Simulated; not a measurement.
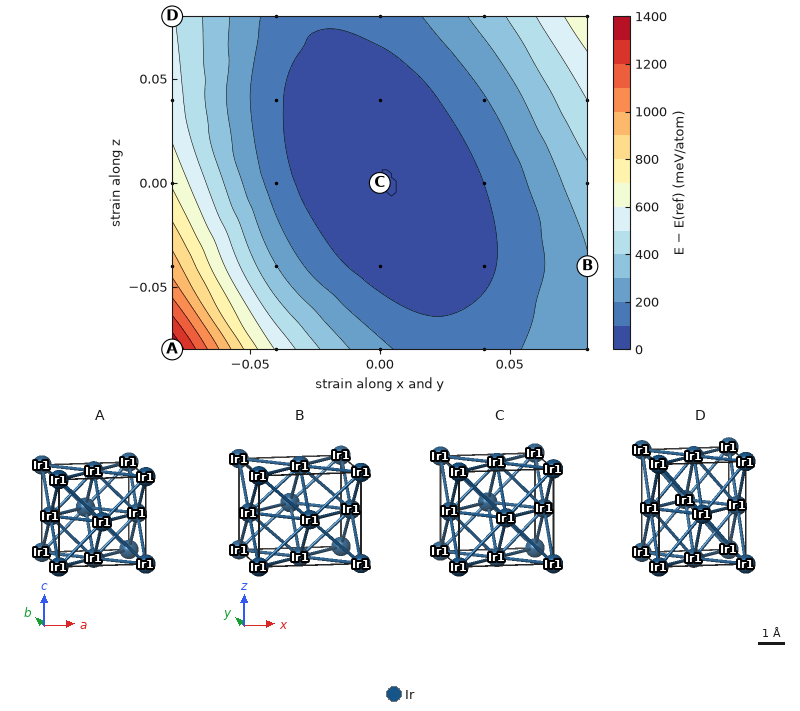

Solid Ir (Fm-3m): the cell is strained equally along x and y and separately along z, with the atoms kept at their fractional coordinates. x, y and z are the Cartesian axes of the input. The map is interpolated between the computed points (dots). The lettered frames are marked on it. Style: ball-and-stick. Shown: the conventional cell (4 times the calculation's cell), slightly off an axis. Lengths and directions refer to the drawn axes.

Theory: DFT r2SCAN, scalar-relativistic, plane waves, PAW. (plane-wave cutoff 500 eV; k-point mesh 22 × 22 × 22; occupations gaussian; smearing width 0.15 eV; no spin polarisation). Energies (free energies at the smearing named) are counted from the cell as listed in its source, which wasn't relaxed.

**Where is the lowest point of the map, and what else does it tell?**

In pairs of (strain along x and y; strain along z): the lowest computed point lies at (0.000, 0.000) (0 meV/atom), the highest at (−0.080, −0.080) (1395 meV/atom). The valley is tilted: raising the in-plane strain is made harder by raising the strain along z. Over the ranges scanned the energy rises more along the first axis, the in-plane strain. The pressure runs from −47.5 GPa at (0.080, 0.080) to 179.5 GPa at (−0.080, −0.080). The frames lie at A (−0.080, −0.080): 1395 meV/atom, B (0.080, −0.040): 296 meV/atom, C (0.000, 0.000): 0 meV/atom, D (−0.080, 0.080): 509 meV/atom.

The computed points:

Rows: strain along x and y; columns: strain along z; values in meV/atom.

```csv
,−0.080,−0.040,0.000,0.040,0.080
−0.080,1395,956,687,549,509
−0.040,593,304,156,117,162
0.000,226,55,0,36,140
0.040,159,83,100,191,339
0.080,296,296,369,502,679
```

Cost: 25 of the runs behind this (r2SCAN single point) took 2.7 to 13 s of wall time each (median 8.1 s), on one thread of AMD EPYC 7R43 (Zen 3) or Intel Xeon 6975P-C (Granite Rapids). Launch command: `dft run input.yaml --threads 1 --pin off --max-ram 2560MiB --backend cpu --events-out ev --progress --plain --runs-dir out`. The hosts were shared, so the times are rough. The program was a development build.
